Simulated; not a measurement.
## Run report: BaWO$_{4}$, band-structure calculation (part 2 of 2)

The same run, continued: BaWO$_{4}$ (I4₁/a, 12 atoms in the cell); DFT, dielectric-dependent PBE0 (fraction 1/eps_inf of PBE), plane waves, PAW, no spin polarisation; cutoff 420 eV, 4×4×4 k-mesh, fixed occupations. The structure derives from a Materials Project entry. The geometry comes from this level: r2SCAN.

Geometry of the input (Å; fractional positions):
```
3.9904  -6.3425  -0.0262
3.9904  6.3425  -0.0262
-3.9642  0.0000  4.0167
Ba 0.8750  0.1250  0.7500
Ba 0.1250  0.8750  0.2500
W  0.3750  0.6250  0.7500
W  0.6250  0.3750  0.2500
O  0.5786  0.1714  0.3554
O  0.8286  0.4214  0.1446
O  0.4214  0.8286  0.6446
O  0.1714  0.5786  0.8554
O  0.2232  0.3161  0.3946
O  0.6839  0.7768  0.1054
O  0.7768  0.6839  0.6054
O  0.3161  0.2232  0.8946
```

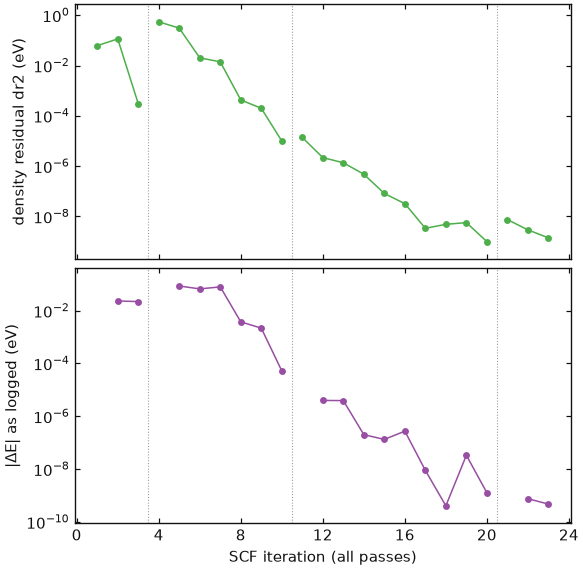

Convergence of the self-consistent field: density residual dr2 and size of the energy change against the SCF iteration. The run starts with a semilocal functional; after that each stretch between dotted lines is one SCF of the hybrid functional between two exact rebuilds of the exchange operator by the outer loop. Early passes are stopped at a loose threshold. The passes take 3, 7, 10 and 3 iterations.

```
hybrid outer 3: dexx = +3.534e-9 eV, tail = 2.96e-9 eV, Δε = 4.87e-5 eV (about 1.07e-5 eV left of the loop's levels), ΔF = 1.14e-4 eV/Å (tail 5.08e-4)
the search or the solves at the SCF's close seem to have found levels that the self-consistency loop had missed (the run counts 2). By its estimate they hold under 1e-12 electrons; where the run keeps them, the occupations were computed again with them
NSCF: frozen V_eff on 10 k-points
hybrid SCF converged: 3 outer / 20 inner (+3 warm-up), last move |dexx| = 3.53e-9 eV, tail = 2.96e-9 eV
Stability not checked: this state was not tested for a lower state beside it, because the functional holds exact exchange (a hybrid, or Hartree-Fock), whose exchange loop this test does not read (fock_operator; see scf.lower_state_search)
Free energy (F): -37224.065863 eV
Frozen-core exchange: fock
Harris-Foulkes:  -37224.065863 eV  (|F-HF|=4.22e-10)
Internal energy: -37224.065863 eV  (E = F + TS)
E sigma→0 (E₀):  -37224.065863 eV
Fermi energy:    4.168414 eV
--- Per-component energies (eV) ---
  E_band       = -987.760298
  E_kinetic    = 2635.566518
  E_local      = -6693.625565  (includes V_loc(G=0)·N_el)
  E_nonlocal   = 487.274678
  E_hartree    = 2471.818135
  E_xc         = -1068.153545
  E_vxc        = -1099.104457  (∫ρ·V_xc dr)
  E_exx        = -366.075458  (= α·E_x^exact, valence–valence)
  E_paw        = -28865.530816  (= ΣΔE_a)
  E_vpaw       = -529.375968  (= ΣTr[D̂ρ^β])
  E_aug_tail   = 0.019293  (compensation charges beyond the density's cutoff)
  E_ewald      = -5817.901426
  E_core_change = -7.457678  (= ΣΔE_core)
  E_smearing   = -0.000000  (= −TS)
  E_closure    = 0.000000  (closes the sum)
  Σ components = -37224.065863   (vs F -37224.065863, Δ=0.00e0)
--- Forces (eV/Å), atoms counted from 1 ---
  atom   1  Ba     0.00000000    -0.00014668     0.00000000
  atom   2  Ba    -0.00000000     0.00014668    -0.00000000
  atom   3  W      0.00000000    -0.00018300     0.00000000
  atom   4  W     -0.00000000     0.00018300    -0.00000000
  atom   5  O      0.43634058     0.32834543    -0.13402458
  atom   6  O     -0.43634058     0.32834543     0.13402458
  atom   7  O     -0.43634058    -0.32834543     0.13402458
  atom   8  O      0.43634058    -0.32834543    -0.13402458
  atom   9  O      0.13419246     0.32841879     0.43636314
  atom  10  O     -0.13419246     0.32841879    -0.43636314
  atom  11  O     -0.13419246    -0.32841879    -0.43636314
  atom  12  O      0.13419246    -0.32841879     0.43636314
  max |Σ_I F_I| component: 0.00e0 eV/Å
--- Stress (GPa, compression-positive) ---
       -1.710055       0.000000      -0.000754
        0.000000      -1.767957       0.000000
       -0.000754       0.000000      -1.710505
  P = ⅓ Tr σ = -1.7295 GPa (-17.295 kbar)
--- Band table (eV; the first three rows and the last of 24) ---
  k-point 0: bands = ["-72.8551", "-72.8549", "-35.7196", "-35.7196", "-35.7174", "-35.7174", "-35.6975", "-35.6875", "-21.5473", "-21.4413", "-14.1978", "-13.8311", "-13.6258", "-13.4473", "-13.4472", "-13.4140", "-13.3138", "-13.3137", "-5.6748", "-5.6510", "-5.6509", "-5.4063", "-5.3987", "-5.3987", "0.2494", "0.3611", "0.3611", "0.4716", "0.4964", "0.9159", "1.0219", "1.0985", "1.0985", "1.1276", "1.3624", "1.3800", "2.7305", "2.8506", "2.8506", "3.1988", "3.2538", "3.2539", "3.3091", "3.6817", "3.6818", "3.9032", "4.1684", "4.1684", "11.7329", "11.9462", "12.1775", "12.3428", "12.4437", "13.1856", "13.1856"]
  k-point 1: bands = ["-72.8551", "-72.8550", "-35.7195", "-35.7193", "-35.7181", "-35.7178", "-35.6959", "-35.6888", "-21.5281", "-21.4551", "-14.2113", "-13.8960", "-13.5699", "-13.4538", "-13.4510", "-13.3722", "-13.3530", "-13.3009", "-5.6692", "-5.6331", "-5.6161", "-5.4516", "-5.4004", "-5.3996", "0.1805", "0.2374", "0.4687", "0.5885", "0.6674", "0.8298", "0.8838", "1.0536", "1.0835", "1.2485", "1.3532", "1.6880", "2.5237", "2.6998", "2.7830", "3.1463", "3.3577", "3.3775", "3.4260", "3.7581", "3.7841", "3.7870", "3.8416", "4.0674", "11.8862", "12.0832", "12.0886", "12.4356", "13.0465", "13.1532", "13.5437"]
  k-point 2: bands = ["-72.8550", "-72.8550", "-35.7190", "-35.7190", "-35.7186", "-35.7186", "-35.6921", "-35.6921", "-21.4902", "-21.4902", "-14.0534", "-14.0534", "-13.4771", "-13.4771", "-13.4063", "-13.4063", "-13.3756", "-13.3756", "-5.6384", "-5.6384", "-5.5584", "-5.5584", "-5.4205", "-5.4205", "0.3899", "0.3899", "0.4928", "0.4928", "0.7541", "0.7541", "0.9552", "0.9552", "1.1118", "1.1118", "1.6138", "1.6138", "2.6277", "2.6277", "2.8499", "2.8499", "3.4366", "3.4366", "3.5428", "3.5428", "3.8149", "3.8149", "3.8943", "3.8943", "11.8564", "11.8564", "12.3377", "12.3377", "13.1919", "13.1919", "13.4693"]
  k-point 23: bands = ["-72.8550", "-72.8550", "-35.7190", "-35.7190", "-35.7186", "-35.7186", "-35.6921", "-35.6921", "-21.4902", "-21.4902", "-14.0534", "-14.0534", "-13.4771", "-13.4771", "-13.4063", "-13.4063", "-13.3756", "-13.3756", "-5.6384", "-5.6384", "-5.5584", "-5.5584", "-5.4205", "-5.4205", "0.3899", "0.3899", "0.4928", "0.4928", "0.7542", "0.7542", "0.9552", "0.9552", "1.1117", "1.1117", "1.6138", "1.6138", "2.6277", "2.6277", "2.8499", "2.8499", "3.4367", "3.4367", "3.5428", "3.5428", "3.8149", "3.8149", "3.8942", "3.8942", "11.8564", "11.8564", "12.3377", "12.3377", "13.1920", "13.1920", "13.4692"]
```

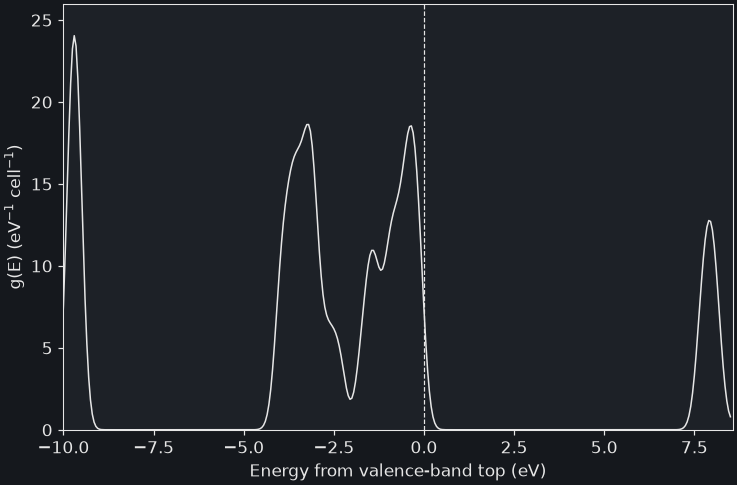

Density of states (the curve is built from the levels of the k mesh with Gaussians 0.4 eV wide, which also blur the band edges), with energies from the valence-band top. There is a gap of 7.51 eV on the k-point mesh. Small ripples come from the finite k-point mesh.

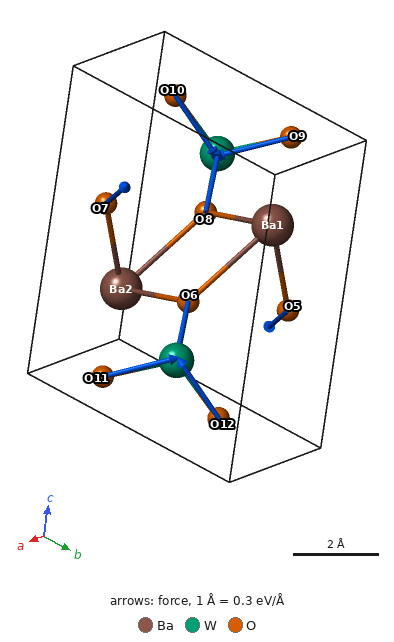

Forces on the atoms as blue arrows (ball-and-stick view of the reduced cell, seen slightly off an axis; atoms are numbered from 1 in the order of the input). The largest act on all 8 O atoms (0.56 eV/Å). The geometry is not a stationary point of this energy.

### Summary

| quantity | value |
| --- | --- |
| outcome | converged |
| space group (tolerance 0.01 Å) | I4₁/a (88) |
| electrons treated | 96 |
| free energy | −37224.0659 eV |
| Fermi energy | 4.168 eV |
| gap on the k-point mesh | 7.51 eV |
| pressure | −1.73 GPa |
| largest force (length of the vector) | 0.562 eV/Å |
| hardware | 4 threads of Arm Neoverse V1, 24 GiB of memory available, shared host |
| wall time | 7.5 min (CPU time 28 min) |
| peak memory | 6.1 GiB |

Warnings of the run: near-symmetries of the structure were not used; the exchange loop's threshold is looser than advised for the stress; the SCF threshold is looser than advised for the printed stress. Spin–orbit coupling is left out, which matters for W.
